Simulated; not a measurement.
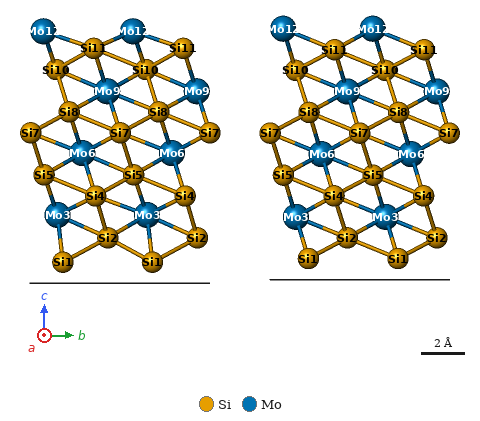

Two geometries of a slab of composition Si$_{2}$Mo (cut from the I4/mmm phase), drawn at one scale. One is the start of a relaxation, the other its converged end. Style: ball-and-stick. Shown: the 2 × 2 repeat of the cell, outlined in the plane, without the vacuum, along the a axis.

The calculation used DFT PBE, scalar-relativistic, plane waves, PAW. Settings: plane-wave cutoff 420 eV; k-point mesh 11 × 8 × 1; occupations gaussian; smearing width 0.1 eV; no spin polarisation; dipole correction; atoms relaxed in a fixed cell; force threshold 0.02 eV/Å; at most 60 steps.

Which of the two is the end point?

The left one is the relaxed one. Case: (1 0 1) slab, atoms relaxed. The slab is the (1 0 1) face of Si2Mo. Si1 moves most relative to the layer's centre: 0.32 Å at 56° to the normal (−c side). By element the largest moves are Si 0.32 Å, Mo 0.12 Å. The cell doesn't change. Among the contacts that change: Si1–Si2 2.640 → 2.911 Å, Si1–Si2 (another image) 2.597 → 2.414 Å, Si1–Mo3 2.619 → 2.772 Å, Si10–Mo12 2.619 → 2.500 Å. Bond angles that change, for instance: Si10–Mo12–Si11 104.2° → 110.3°, Si11–Mo12–Si11 119.7° → 125.5°, Si1–Si2–Mo3 60.3° → 65.5°. The energy falls by 0.260 eV per cell of the calculation in 9 accepted moves (10 points after the start). The largest force component goes from 1.8 to 0.014 eV/Å. The line search rejected the trial step at point 7 of the run, counted from 0. Cost: 12 min on 1 thread of Oxide Virtual Turin-like Processor (Zen 5), with other jobs on the host, peak memory 1.1 GiB.
